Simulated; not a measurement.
```
Te Pt
1.0
     3.93372    0.00000    0.00000
    -1.96686    3.40670    0.00000
     0.00000    0.00000    4.99663
Te Pt
2 1
Direct
  0.33333 0.66667 0.26203
  0.66667 0.33333 0.73797
  0.00000 0.00000 0.00000
```

Space group P-3m1; changed on purpose from its base cell (shift of Te1 along [0 0 1], its symmetry partners moved alike: +0.000 A in the relaxed cell; volume per atom at fixed shape 22.3200); not relaxed (largest force 0.9 eV/Å); computed pressure about 11 GPa in this cell.

All numbers below come from an electronic-structure code, DFT PBEsol, scalar-relativistic, plane waves, PAW.

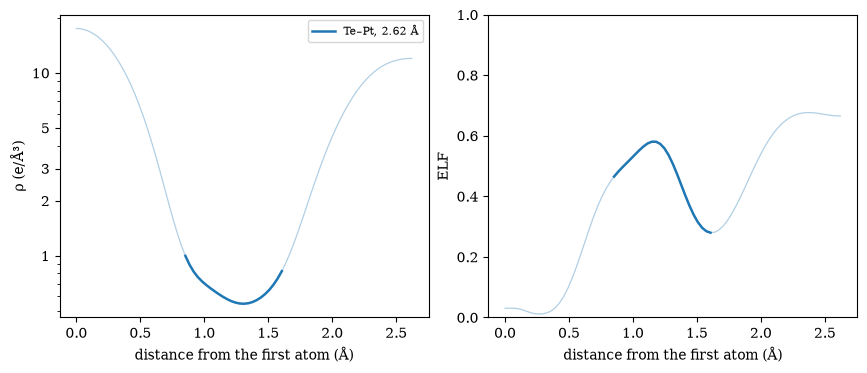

Te$_{2}$Pt. Valence charge density (pseudo) and electron localisation function along straight lines between neighbouring atoms. Thin, pale parts lie inside the atomic spheres.

The density is the valence pseudo-density of a PAW calculation; it isn't the true density close to the nuclei.

**What can be read from the curves?**

Te–Pt (2.62 Å): ρ at the midpoint is about 0.55 e/Å³; the ELF is about 0.50 at the midpoint.

A run of the PBEsol single point behind this (3 atoms in its input) needed 14 s (wall time) on one thread of Arm Neoverse V2, with a peak memory of 0.45 GiB. The host was shared with other jobs. The program was a development build.
